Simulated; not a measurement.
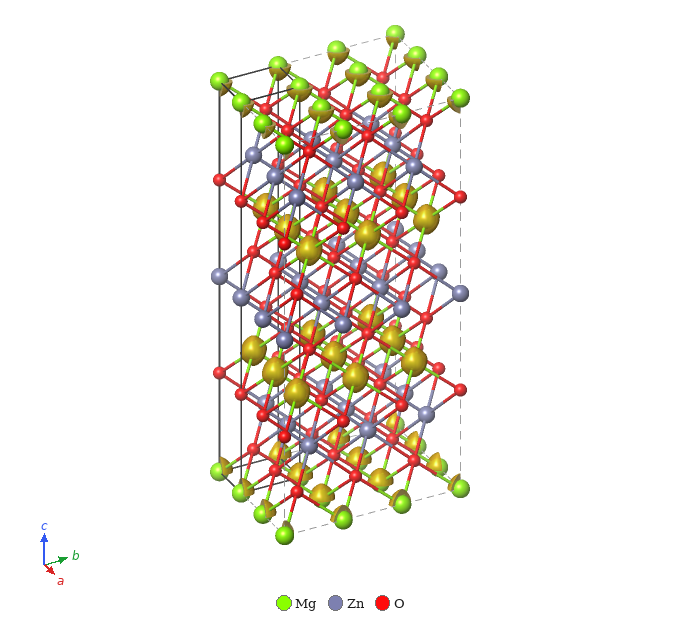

Bond-valence mismatch map for Mg2+ in MgZnO₂ in space group R-3m: the yellow surface encloses the points where |V − 2| < 0.2 v.u. (3×3×1 cells, view slightly off an axis). Pale faces close the region where the drawn box cuts it.

At each point the valence sum V of a Mg2+ ion is computed from the anions within 5 Å (s = exp((R0 − d)/b), R0 fitted to published crystal structures with b = 0.37 Å; R0: Mg2+–O 1.677 Å). Points too close to the other cations are excluded (2.1 Å from Zn). The other Mg2+ ions are ignored. This is an empirical screen for pathways, not an energy calculation.

Origin of the cell: the input geometry of an electronic-structure calculation (not necessarily at equilibrium).

```
Mg Zn O
1.0
     3.04363    0.00000    0.00000
    -1.52181    2.63586    0.00000
     0.00000    0.00000   14.83941
Mg Zn O
3 3 6
Direct
  0.00000 0.00000 0.00000
  0.66667 0.33333 0.33333
  0.33333 0.66667 0.66667
  0.66667 0.33333 0.83333
  0.33333 0.66667 0.16667
  0.00000 0.00000 0.50000
  0.33333 0.66667 0.91958
  0.00000 0.00000 0.74709
  0.00000 0.00000 0.25291
  0.66667 0.33333 0.08042
  0.66667 0.33333 0.58625
  0.33333 0.66667 0.41375
```

Question: What pathways for Mg2+ does the map suggest at this level (counting the regions that come within 0.6 Å of a Mg site)?

Answer: No path at this level: the regions are isolated pockets that do not connect across cells.

Question: At which mismatch do paths open?

Answer: From a mismatch of about 1.00 v.u. the regions form a two-dimensional network in layers parallel to (001). No third dimension opens below 1.4 v.u. These are grid estimates, good to about 0.1 v.u.

Question: What is the valence sum at the Mg sites themselves?

Answer: 1.83 v.u., against the formal 2.

Cost: the LDA single point behind this (4 atoms in its input) took 3.9 s on one thread (processor not recorded). The command was `dft run input.yaml --threads 1 --pin off --max-ram 1228MiB --backend cpu --events-out ev --progress --plain --runs-dir out`. The program was a development build.
